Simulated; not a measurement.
# RuN: from the listed structure to its properties, part 3 of 4

Aim: for RuN, find the equilibrium cell, compute bands, density of states and charges and repeat the electronic structure at other levels of theory.

DFT PBE, scalar-relativistic, plane waves, PAW. Earlier steps stand in the parts before. Steps at another level of theory say so in their titles or inputs.

## (5) The same geometry with r2SCAN

The input, input.yaml:

```yaml
crystal:
  lattice:
    - [0.0, 2.2735995991, 2.2735995991]
    - [2.2735995991, 0.0, 2.2735995991]
    - [2.2735995991, 2.2735995991, 0.0]
  atoms:
    - { symbol: Ru, position: [0.0, 0.0, 0.0], spin: 1.0 }
    - { symbol: "N", position: [0.75, 0.75, 0.75] }
basis:
  ecutwfc: 500
kpoints:
  mp_grid: { grid: [16, 16, 16] }
  band_path:
    path:
      - [[0.0, 0.0, 0.0], [-0.5, -0.5, 0.0], [-0.375, -0.375, 0.25]]
      - [[-0.375, 0.0, 0.375], [0.0, 0.0, 0.0], [0.0, 0.0, 0.5], [-0.5, -0.25, 0.25], [-0.5, -0.5, 0.0]]
    npoints: 14
hamiltonian:
  xc: r2scan
scf:
  occupations: { method: gaussian, width: 0.1 }
  n_extra_bands: 6
output:
  forces: true
  stress: true
  eigenvalues: true
  populations: true
  dos: { projected: true, de: 0.02, nscf_kmesh: { grid: [24, 24, 24] } }
  bader: true
  write_density: true
  write_potential: true
  elf: true
  volumetric_format: npy
magnetization:
  spin_polarized: true
```

Run with:

```bash
$ dft run input.yaml --threads 1 --pin off --max-ram 2560MiB --backend cpu --events-out ev --progress --plain --runs-dir out
```

The log of the run:

```text
Warning: RAYON_NUM_THREADS=1 ignored (pool sized by the plan → 1); use --threads N
scf.n_extra_bands = 6 over 11 filled bands (N_el = 21.0): the run solves 17 bands
Engine: dft, aarch64-unknown-linux-gnu
Pseudopotentials: kind: paw
Pseudopotential: Ru, paw, valence charge 16, recommended cutoff 500 eV (meta_gga), Ru.paw
Pseudopotential: N, paw, valence charge 5, recommended cutoff 500 eV (meta_gga), N.paw
Functional definition: r2SCAN
  parameter k0 = 0.174
  parameter k1 = 0.065
  parameter a1 = 4.9479
  exchange = r2scan_x(k0 = k0, k1 = k1, a1 = a1)
  correlation = r2scan_c
Crystal: 2 atoms, lattice volume = 23.506 Å³
Basis set: ecut = 500 eV, 609 PW (Γ), exchange–correlation on 96×96×96 points (64 copies of the dense FFT grid, shifted against one another)
Bands: 17, of which v1, the nominal top of the filled ones, is band 11 counted from 1 (10 counted from 0)
Symmetry: 24 space group operations
Space group: F-43m (ITA 216), of the structure as read, at distance tolerance 2.9e-5 Å
Magnetic group: BNS 216.74 (UNI 1576), of the structure as read, at distance tolerance 2.9e-5 Å
k-points: 145 of 4096 (time reversal used)
Non-local potential: Ru, projectors of the file, l = 0: 3, l = 1: 2, l = 2: 2, l = 3: 1
Non-local potential: N, projectors of the file, l = 0: 2, l = 1: 2, l = 2: 1
PAW form: soft (Blöchl's): semilocal exchange-correlation on the pseudo side does not see the compensation charge
PAW frozen core: Ru, regenerated for the run's functional (the file was generated under x = pbe(κ = 0.804, μ = 0.2195149727645171), c = pbe(β = 0.06672455060314922))
PAW frozen core: N, regenerated for the run's functional (the file was generated under x = pbe(κ = 0.804, μ = 0.2195149727645171), c = pbe(β = 0.06672455060314922))
PAW one-centre angular grid: Ru, 590 points (default); XC on 160 Gauss nodes
PAW one-centre angular grid: N, 302 points (default); XC on 160 Gauss nodes
Initial density: superposition of atomic densities (chi_scale 0.1, normalization cell, long waves kept (reshape's long-wave potential 0.00 eV rms))
Starting moments: Σ|m| = 1 μB on 1 of 2 sites
Initial wavefunctions: pseudopotential atomic-orbital guess
Functional: x = r2scan, c = r2scan; τ floored in thin density (d = 2e-4 eV/Å³)
SCF iter   1: F=—  HF=-6275.704815 eV  |F-HF|=—  |Δ(HF+E_count)|=         —  Δρ=6.74e-2 (↑6.74e-2 ↓5.37e-2)  dr2=3.21e0  dr2_τ=1.07e-1  dr2_m=5.55e-2  M=0.512 μB ∫|m|=0.568 μB  β_m=0.61  ethr=3.10e-3  ⟨swp⟩=5.2  Hψ=26907  notcnv=0
Mixer restart at iter 1: flushing history
preconditioner: auto → none  [metal: Δε(μ)=0.010 eV  Ē_g=15.044 eV  σ=0.100 eV  W_gap=0.05  n_scr=8 (ndim 8)  ℏωp=27.6 eV  f_vac=0.000  D(μ)=1.16/eV (n_scr^D=14)  sad-step TF]
SCF iter   2: F=—  HF=-6275.159044 eV  |F-HF|=—  |Δ(HF+E_count)|=   5.46e-1  Δρ=4.10e-2 (↑4.10e-2 ↓3.37e-2)  dr2=9.88e-1  dr2_τ=1.01e-2  dr2_m=1.97e-2  M=0.423 μB ∫|m|=0.484 μB  β_m=1.00  ethr=3.10e-3  ⟨swp⟩=2.2  Hψ=8810  notcnv=0  defer=596  κ⁻¹=1.0e0(r=1)
SCF iter   3: F=—  HF=-6274.989937 eV  |F-HF|=—  |Δ(HF+E_count)|=   1.69e-1  Δρ=1.87e-2 (↑1.69e-2 ↓1.87e-2)  dr2=8.40e-2  dr2_τ=3.78e-3  dr2_m=2.02e-3  M=0.285 μB ∫|m|=0.344 μB  β_m=1.00  ethr=3.10e-3  ⟨swp⟩=2.7  Hψ=7798  notcnv=0  defer=596  κ⁻¹=6.4e-2(r=2)
SCF iter   4: F=—  HF=-6275.160854 eV  |F-HF|=—  |Δ(HF+E_count)|=         —  Δρ=1.86e-2 (↑1.66e-2 ↓1.86e-2)  dr2=3.89e-2  dr2_τ=4.66e-3  dr2_m=3.24e-2  M=0.050 μB ∫|m|=0.073 μB  β_m=0.36  ethr=4.00e-4  ⟨swp⟩=2.0  Hψ=8281  notcnv=0  defer=615
Mixer restart at iter 4: flushing history
SCF iter   5: F=—  HF=-6275.168737 eV  |F-HF|=—  |Δ(HF+E_count)|=   7.88e-3  Δρ=1.32e-2 (↑1.18e-2 ↓1.32e-2)  dr2=1.91e-2  dr2_τ=6.51e-4  dr2_m=1.66e-2  M=0.034 μB ∫|m|=0.053 μB  β_m=0.33  ethr=1.85e-4  ⟨swp⟩=1.0  Hψ=4930  notcnv=0  defer=618  κ⁻¹=1.0e0(r=1)
SCF iter   6: F=—  HF=-6275.177715 eV  |F-HF|=—  |Δ(HF+E_count)|=   8.98e-3  Δρ=2.94e-3 (↑2.44e-3 ↓2.94e-3)  dr2=8.97e-4  dr2_τ=3.27e-5  dr2_m=7.49e-4  M=0.004 μB ∫|m|=0.012 μB  β_m=1.00  ethr=9.10e-5  ⟨swp⟩=2.1  Hψ=7147  notcnv=0  defer=618  κ⁻¹=5.7e-2(r=2)
SCF iter   7: F=—  HF=-6275.178597 eV  |F-HF|=—  |Δ(HF+E_count)|=   8.82e-4  Δρ=6.12e-4 (↑6.12e-4 ↓5.59e-4)  dr2=1.04e-4  dr2_τ=2.44e-6  dr2_m=2.90e-6  M=-0.004 μB ∫|m|=0.004 μB  β_m=0.30  ethr=4.27e-6  ⟨swp⟩=2.4  Hψ=7206  notcnv=0  defer=618  κ⁻¹=1.8e-3(r=3)
SCF iter   8: F=—  HF=-6275.178677 eV  |F-HF|=—  |Δ(HF+E_count)|=   8.00e-5  Δρ=2.98e-4 (↑2.98e-4 ↓2.34e-4)  dr2=2.29e-5  dr2_τ=5.87e-7  dr2_m=1.80e-6  M=-0.003 μB ∫|m|=0.003 μB  β_m=0.86  ethr=4.97e-7  ⟨swp⟩=1.7  Hψ=5591  notcnv=0  defer=618  κ⁻¹=6.2e-4(r=4)
SCF iter   9: F=—  HF=-6275.178715 eV  |F-HF|=—  |Δ(HF+E_count)|=   3.78e-5  Δρ=1.37e-4 (↑1.37e-4 ↓1.07e-4)  dr2=2.43e-6  dr2_τ=1.33e-7  dr2_m=1.75e-6  M=-0.002 μB ∫|m|=0.002 μB  β_m=0.47  ethr=1.09e-7  ⟨swp⟩=2.5  Hψ=7230  notcnv=0  defer=618  κ⁻¹=1.2e-4(r=5)
SCF iter  10: F=—  HF=-6275.178726 eV  |F-HF|=—  |Δ(HF+E_count)|=   1.12e-5  Δρ=7.12e-5 (↑7.03e-5 ↓7.12e-5)  dr2=6.85e-7  dr2_τ=1.76e-8  dr2_m=6.12e-7  M=-0.001 μB ∫|m|=0.001 μB  β_m=0.30  ethr=1.16e-8  ⟨swp⟩=2.3  Hψ=7131  notcnv=0  defer=618  κ⁻¹=6.8e-6(r=6)
SCF iter  11: F=—  HF=-6275.178729 eV  |F-HF|=—  |Δ(HF+E_count)|=   3.37e-6  Δρ=1.62e-5 (↑1.53e-5 ↓1.62e-5)  dr2=5.71e-8  dr2_τ=2.50e-9  dr2_m=3.09e-8  M=0.000 μB ∫|m|=0.000 μB  β_m=1.00  ethr=3.26e-9  ⟨swp⟩=2.4  Hψ=7845  notcnv=0  defer=618  κ⁻¹=1.2e-6(r=7)
SCF iter  12: F=—  HF=-6275.178729 eV  |F-HF|=—  |Δ(HF+E_count)|=   3.21e-8  Δρ=3.56e-6 (↑3.44e-6 ↓3.56e-6)  dr2=1.16e-9  dr2_τ=2.05e-10  dr2_m=2.27e-9  M=0.000 μB ∫|m|=0.000 μB  β_m=1.00  ethr=2.72e-10  ⟨swp⟩=2.1  Hψ=7811  notcnv=0  defer=618  κ⁻¹=2.2e-7(r=8)
SCF iter  13: F=—  HF=-6275.178729 eV  |F-HF|=—  |Δ(HF+E_count)|=   1.04e-8  Δρ=1.79e-6 (↑1.76e-6 ↓1.79e-6)  dr2=2.25e-10  dr2_τ=6.96e-11  dr2_m=4.78e-10  M=0.000 μB ∫|m|=0.000 μB  β_m=1.00  ethr=5.51e-12  ⟨swp⟩=2.0  Hψ=7986  notcnv=0  defer=618  κ⁻¹=2.8e-8(r=8)
SCF iter  14: F=—  HF=-6275.178729 eV  |F-HF|=—  |Δ(HF+E_count)|=   2.53e-9  Δρ=9.35e-7 (↑7.20e-7 ↓9.35e-7)  dr2=8.55e-11  dr2_τ=1.45e-11  dr2_m=8.25e-11  M=0.000 μB ∫|m|=0.000 μB  β_m=1.00  ethr=1.07e-12  ⟨swp⟩=2.0  Hψ=7994  notcnv=0  defer=618  κ⁻¹=2.0e-8(r=8)
SCF iter  15: F=—  HF=-6275.178729 eV  |F-HF|=—  |Δ(HF+E_count)|=  2.18e-11  Δρ=9.95e-7 (↑6.09e-7 ↓9.95e-7)  dr2=1.04e-10  dr2_τ=1.39e-11  dr2_m=1.04e-10  M=0.000 μB ∫|m|=0.000 μB  β_m=1.00  ethr=1.00e-12  ⟨swp⟩=9.0  Hψ=28928  notcnv=0  κ⁻¹=3.0e-7(r=8)
SCF iter  16: F=—  HF=-6275.178729 eV  |F-HF|=—  |Δ(HF+E_count)|=  7.00e-10  Δρ=3.89e-7 (↑3.89e-7 ↓2.88e-7)  dr2=5.68e-12  dr2_τ=2.53e-12  dr2_m=2.15e-11  M=-0.000 μB ∫|m|=0.000 μB  β_m=1.00  ethr=1.00e-12  ⟨swp⟩=5.4  Hψ=18463  notcnv=0  κ⁻¹=2.2e-7(r=8)
SCF iter  17: F=—  HF=-6275.178729 eV  |F-HF|=—  |Δ(HF+E_count)|=  2.73e-11  Δρ=4.06e-7 (↑2.76e-7 ↓4.06e-7)  dr2=1.06e-11  dr2_τ=3.05e-12  dr2_m=2.40e-11  M=-0.000 μB ∫|m|=0.000 μB  β_m=1.00  ethr=1.00e-12  ⟨swp⟩=4.9  Hψ=15990  notcnv=0  κ⁻¹=1.5e-6(r=8)
SCF iter  18: F=-6275.178729 eV  HF=-6275.178729 eV  |F-HF|=4.18e-11  |Δ(HF+E_count)|=  1.07e-10  Δρ=1.86e-7 (↑1.71e-7 ↓1.86e-7)  dr2=1.58e-13  dr2_τ=8.01e-13  dr2_m=6.85e-12  M=-0.000 μB ∫|m|=0.000 μB  ethr=1.00e-12  ⟨swp⟩=4.7  Hψ=15668  notcnv=0
SCF 1 converged in 18 iterations: F = -6275.178729 eV  dr2 = 1.58e-13
WARN: the starting moments were not kept: the SCF closed with an absolute magnetisation of 9.4e-7 μB, where they sum to 1 μB in size (1 site). That is at most 0.1 of that sum. Measured as dr2_m measures the in/out step, that magnetisation stands 2.5e-13 eV from none, at or under the dr2_threshold of 1.0e-7 eV: it is no larger than a step whose dr2_m would equal this threshold. The system may hold no moment; this SCF shows only that its start led to no more than that. To try another start: raise the starting moments (crystal.atoms[].spin, magnetization.per_species, magnetization.initial_magnetization, or on a non-collinear deck that types none of these the spinor_matrix: blocks that start its atoms; where the total moment is fixed, keep their sum and leave initial_magnetization as it is; typed ones take the place of any that the run laid by itself, positive ones on a crystal's lanthanoids without a Hubbard term where scf.initial_density.shell_occupations: [] is typed) or, if the notice of its spin-set hold's release reads "site moments contracting" or "site moments show no strong build", lengthen the hold (scf.mixing.spin_hold: { on: { confirm: 4 } }). Each may lead to a state that holds a moment. A second SCF, from the converged charge density, with the starting moments and any scf.initial_density.shell_occupations laid on it anew, would have followed, and was not run: the deck does not ask for one (magnetization.retry_lost_moments is false, the default). To let it run, set magnetization.retry_lost_moments: true and run the deck again, where that key's refused combinations let it; where memory then withholds it, that run's warning says so.
this state was not tested for a lower state beside it, because the mixer in use, unlike msr1, does not test its closes by its own steps (another_mixer; see scf.mixing.algorithm and scf.lower_state_search)
NSCF: frozen V_eff on 86 k-points
NSCF: frozen V_eff on 413 k-points
SCF converged after 18 iterations
Magnetization: -0.0000 μB (10.5000 up, 10.5000 down)
Absolute magnetization: 0.0000 μB (∫|ρ↑−ρ↓|, with the PAW one-centre terms)
Spin contamination: 0.0000 ħ² per cell (⟨S²⟩ above its minimum at these occupations)
Per-site moments (μB) at R_I (Å): [(7.466579590283034e-8, 0.8122104419775701), (-8.722113848788835e-8, 0.8122104419775701)]
Free energy (F): -6275.178729 eV
Harris-Foulkes:  -6275.178729 eV  (|F-HF|=4.18e-11)
Internal energy: -6275.172475 eV  (E = F + TS)
E sigma→0 (E₀):  -6275.175602 eV
Entropy (-TS):   -0.006255 eV (-3.127 meV/atom)
Fermi energy:    16.361310 eV
--- Per-component energies (eV) ---
  E_band       = -155.872390
  E_kinetic    = 643.526793
  E_local      = -1815.010860  (includes V_loc(G=0)·N_el)
  E_nonlocal   = 390.696248
  E_hartree    = 599.353321
  E_xc         = -242.093650
  E_vxc        = -348.405563  (∫ρ·V_xc dr)
  E_paw        = -3608.236983  (= ΣΔE_a)
  E_vpaw       = -248.604847  (= ΣTr[D̂ρ^β])
  E_aug_tail   = 0.000090  (compensation charges beyond the density's cutoff)
  E_vtau       = 23.219099  (kinetic-family band-sum trace: ∫τ·v_τ [+ j·A + Jᵃ·Aᵃ] dr)
  E_ewald      = -2243.066913
  E_core_change = -0.340520  (= ΣΔE_core)
  E_smearing   = -0.006255  (= −TS)
  E_closure    = 0.000000  (closes the sum)
  Σ components = -6275.178729   (vs F -6275.178729, Δ=0.00e0)
--- Forces (eV/Å), atoms counted from 1 ---
  atom   1  Ru    -0.00000000    -0.00000000    -0.00000000
  atom   2  N     -0.00000000    -0.00000000    -0.00000000
  max |Σ_I F_I| component: 3.05e-16 eV/Å
--- Stress (GPa, compression-positive) ---
       -3.886624       0.000000       0.000000
        0.000000      -3.886624      -0.000000
        0.000000      -0.000000      -3.886624
  P = ⅓ Tr σ = -3.8866 GPa (-38.866 kbar)
--- Band table (eV; the first three rows and the last of 290) ---
  k-point 0 ↑: bands = ["-59.0191", "-28.1947", "-28.1947", "-28.1947", "-1.4310", "9.0458", "9.0458", "9.0458", "14.5269", "14.5269", "17.8614", "21.0353", "21.0353", "21.0353", "31.8340", "31.8340", "31.8340"]
  k-point 1 ↑: bands = ["-59.0183", "-28.2037", "-28.1960", "-28.1960", "-1.3914", "9.0134", "9.0787", "9.0787", "14.5049", "14.5049", "18.0379", "20.9051", "21.0205", "21.0205", "31.1741", "31.9013", "31.9013"]
  k-point 2 ↑: bands = ["-59.0161", "-28.2295", "-28.1997", "-28.1997", "-1.2805", "8.9440", "9.1704", "9.1704", "14.4561", "14.4561", "18.4877", "20.5797", "20.9568", "20.9568", "29.8180", "32.0901", "32.0901"]
  k-point 144 ↓: bands = ["-58.9911", "-28.3789", "-28.3275", "-28.2811", "-0.2140", "9.1234", "10.5520", "11.3626", "13.6473", "14.5224", "15.9145", "17.3703", "18.9440", "26.8575", "28.3855", "29.7686", "29.8085"]
--- Löwdin populations: 2 sites ---
  site symbol       q [e]    m [muB]
     0     Ru     15.3433    -0.0000
     1      N      5.5554    -0.0000
  spilling = 0.004823 (of n_electrons = 21.000000)
--- Bader charges: 2 sites ---
  site symbol  charge [e]  shift [e]    m [muB]
     0     Ru      1.0252     0.0022     0.0000
     1      N     -1.0252     0.0022     0.0000
  estimated error of the sums over rays = 3.7e-4 e
```

Wall time 1.7 min (1 thread of Arm Neoverse V1, shared host); peak memory 0.49 GiB.

Site by site:

```tsv
atom	Löwdin electrons	Bader charge (e)	Bader volume (Å³)
Ru1	15.34	+1.03	14.0
N2	5.56	-1.03	9.5
```

bands.tsv at the labelled points (eV, zero at the Fermi level; the bands nearest the Fermi level):

```tsv
point	band 9 up	band 9 dn	band 10 up	band 10 dn	band 11 up	band 11 dn	band 12 up	band 12 dn
Γ	-1.83	-1.83	-1.83	-1.83	1.50	1.50	4.67	4.67
X	-2.68	-2.68	-0.82	-0.82	0.24	0.24	0.81	0.81
U	-3.18	-3.18	-1.40	-1.40	-0.21	-0.21	1.56	1.56
K	-3.18	-3.18	-1.40	-1.40	-0.21	-0.21	1.56	1.56
Γ	-1.83	-1.83	-1.83	-1.83	1.50	1.50	4.67	4.67
L	-1.27	-1.27	-1.27	-1.27	-0.68	-0.68	2.81	2.81
W	-2.71	-2.71	-1.84	-1.84	-0.45	-0.45	1.01	1.01
X	-2.68	-2.68	-0.82	-0.82	0.24	0.24	0.81	0.81
```

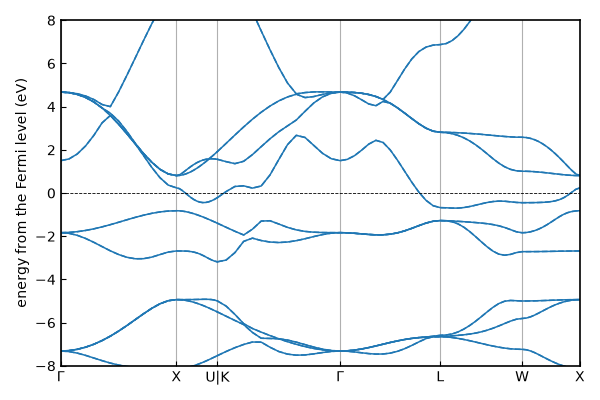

Bands along the path. Spin down is dashed. Deeper bands lie below the window drawn.

States per cell in windows of 1 eV, from dos.tsv and pdos.tsv (zero at the Fermi level):

```
from  to  total  Ru 4d  N 2p
  -8  -7   1.77   0.71  0.94
  -7  -6   2.62   1.07  1.46
  -6  -5   1.43   0.40  0.96
  -5  -4   0.12   0.03  0.09
  -4  -3   0.05   0.04  0.00
  -3  -2   1.63   1.45  0.11
  -2  -1   2.26   2.15  0.09
  -1   0   1.07   0.78  0.19
   0   1   0.55   0.33  0.17
   1   2   1.20   0.77  0.27
   2   3   1.85   0.99  0.64
   3   4   1.03   0.54  0.42
   4   5   0.57   0.25  0.24
   5   6   0.18   0.02  0.03
```

Below -8 eV lie 10 or so more states.

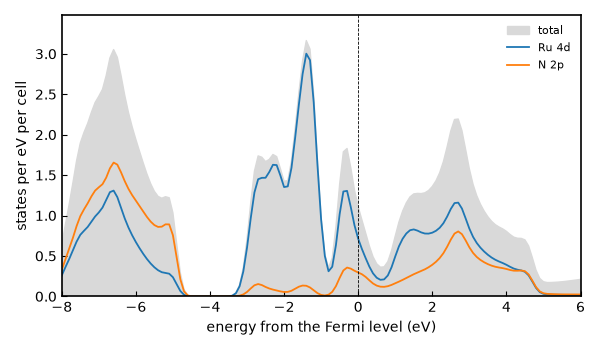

Total and projected density of states, smoothed over about 0.40 eV.

Axes a, b and c in the maps are those of this run's conventional cell (a, b, c = 4.547, 4.547, 4.547 Å).

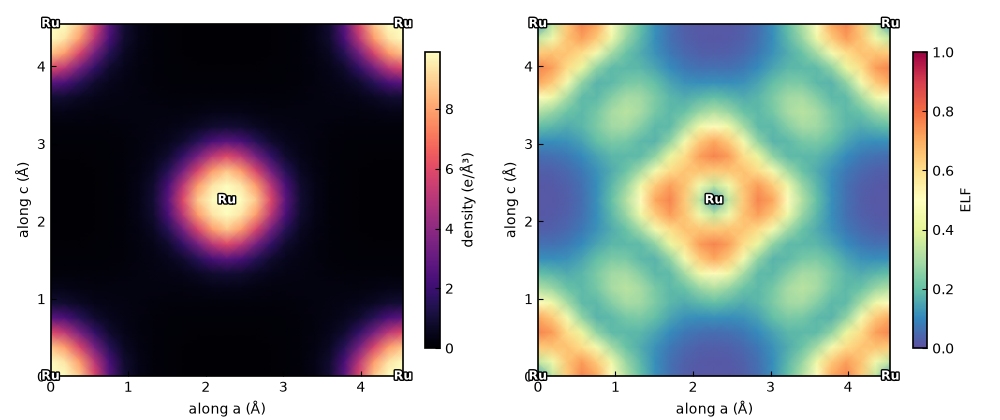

Density (left) and ELF (right) in a lattice plane of the grid's cell (edges 4.55 and 4.55 Å, at 0.000 of the third edge), which holds Ru. Only atoms in the plane are labelled. Both are smooth fields of the valence electrons: close to the nuclei they are not physical.

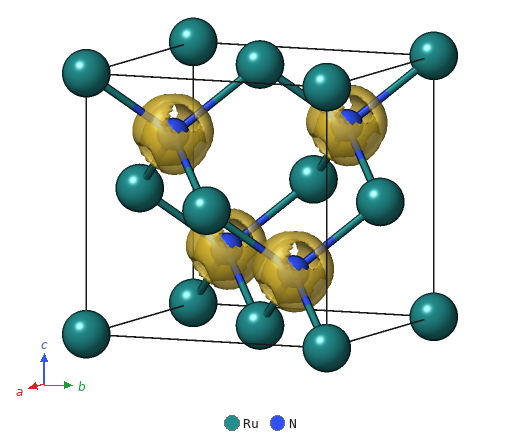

Surface of ELF = 0.77, drawn in one cell.

The highest ELF values outside the cores: 0.83 in the shell around N, 0.6 Å from N.

## (6) Changing settings: ecutrho_ratio 8

The input, input.yaml:

```yaml
crystal:
  lattice:
    - [0.0, 2.2735995991, 2.2735995991]
    - [2.2735995991, 0.0, 2.2735995991]
    - [2.2735995991, 2.2735995991, 0.0]
  atoms:
    - { symbol: Ru, position: [0.0, 0.0, 0.0], spin: 1.0 }
    - { symbol: "N", position: [0.75, 0.75, 0.75] }
basis:
  ecutwfc: 500
  ecutrho_ratio: 8
kpoints:
  mp_grid: { grid: [16, 16, 16] }
hamiltonian:
  xc: r2scan
scf:
  occupations: { method: gaussian, width: 0.1 }
output:
  forces: true
  eigenvalues: true
  stress: true
magnetization:
  spin_polarized: true
```

Run with:

```bash
$ dft run input.yaml --threads 1 --pin off --max-ram 2560MiB --backend cpu --events-out ev --progress --plain --runs-dir out
```

The log of the run, shortened:

```text
Warning: RAYON_NUM_THREADS=1 ignored (pool sized by the plan → 1); use --threads N
[...]
[... 4 set-up lines as earlier in the session ...]
[...]
Crystal: 2 atoms, lattice volume = 23.506 Å³
Basis set: ecut = 500 eV, 609 PW (Γ), exchange–correlation on 144×144×144 points (64 copies of the dense FFT grid, shifted against one another)
[...]
WARN: the starting moments were not kept: the SCF closed with an absolute magnetisation of 2.1e-6 μB, where they sum to 1 μB in size (1 site). That is at most 0.1 of that sum. Measured as dr2_m measures the in/out step, that magnetisation stands 1.2e-12 eV from none, at or under the [...]
Entropy (-TS):   -0.006255 eV (-3.127 meV/atom)
Fermi energy:    16.361309 eV
[...]
--- Forces (eV/Å), atoms counted from 1 ---
  atom   1  Ru    -0.00000000    -0.00000000     0.00000000
  atom   2  N     -0.00000000    -0.00000000     0.00000000
[...]
--- Stress (GPa, compression-positive) ---
       -3.886605       0.000000       0.000000
        0.000000      -3.886605      -0.000000
        0.000000      -0.000000      -3.886605
  P = ⅓ Tr σ = -3.8866 GPa (-38.866 kbar)
--- Band table (eV; the first three rows and the last of 290) ---
  k-point 0 ↑: bands = ["-59.0192", "-28.1947", "-28.1947", "-28.1947", "-1.4310", "9.0458", "9.0458", "9.0458", "14.5269", "14.5269", "17.8614", "21.0353", "21.0353", "21.0353", "31.8340"]
[...]
```

It took 33 s on 1 thread of Arm Neoverse V1, shared host; peak memory 0.65 GiB.

```tsv
run	ending	energy change	pressure (GPa)	gap (eV)	force (eV/Å)	cycles	time
step 5	converged	0	-3.9	0.00	0.00	18	1.7 min
variant	converged	0.0 meV/atom	-3.9	0.00	0.00	16	33 s
```

Changing the numerical grids hardly moves the energy: 0.0 meV/atom.

[end of part 3 of 4]
